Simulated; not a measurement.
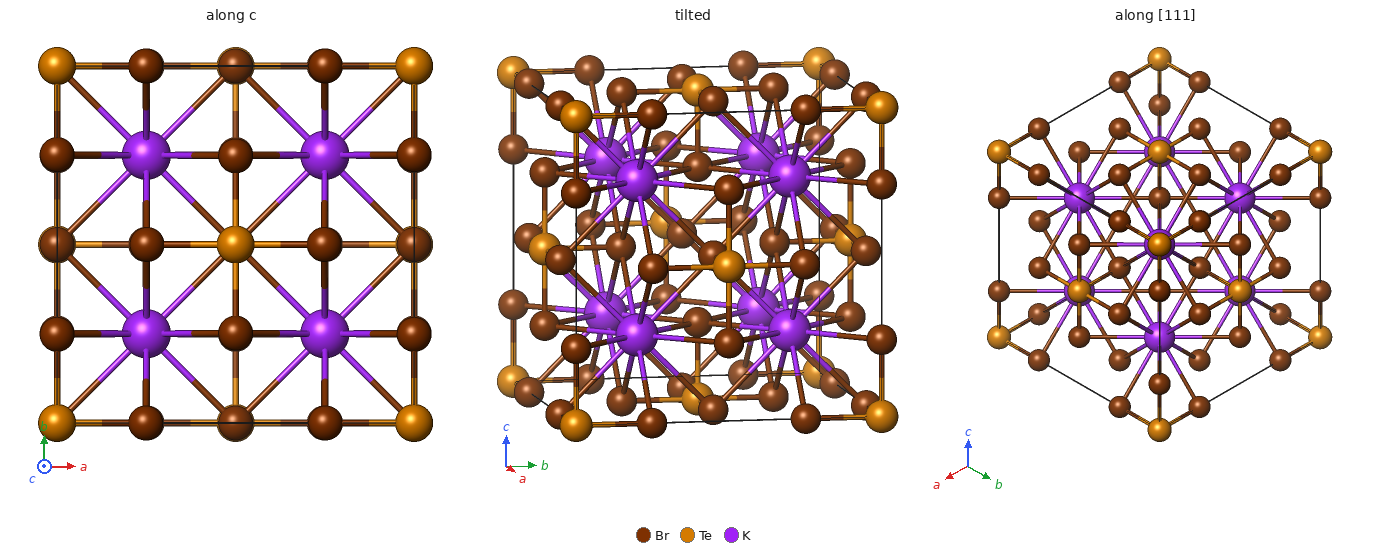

A ball-and-stick rendering, viewed along the c axis, slightly off an axis and along [111]. One conventional unit cell is outlined, and atoms on its boundary appear in each equivalent place.

The bonds drawn are Br–K up to 4.20 Å, Br–Te up to 2.99 Å (cut-off distances).

The composition is K2TeBr6.

### What lies around Br?

Four K and one Te in a distorted square pyramidal arrangement.

### How do the bonded atoms link up through the crystal?

With all bonds counted the structure is a three-dimensional framework. Leaving out the bonds to K, what remains is separate TeBr6 groups.

Provenance: a structure as deposited in the Crystallography Open Database, scaled to 102.5 % of the listed volume; not relaxed. It went into a calculation with the program.

The run behind this (9 atoms in its input) needed 54 s of wall time on one thread (processor not recorded). The program was a development build.
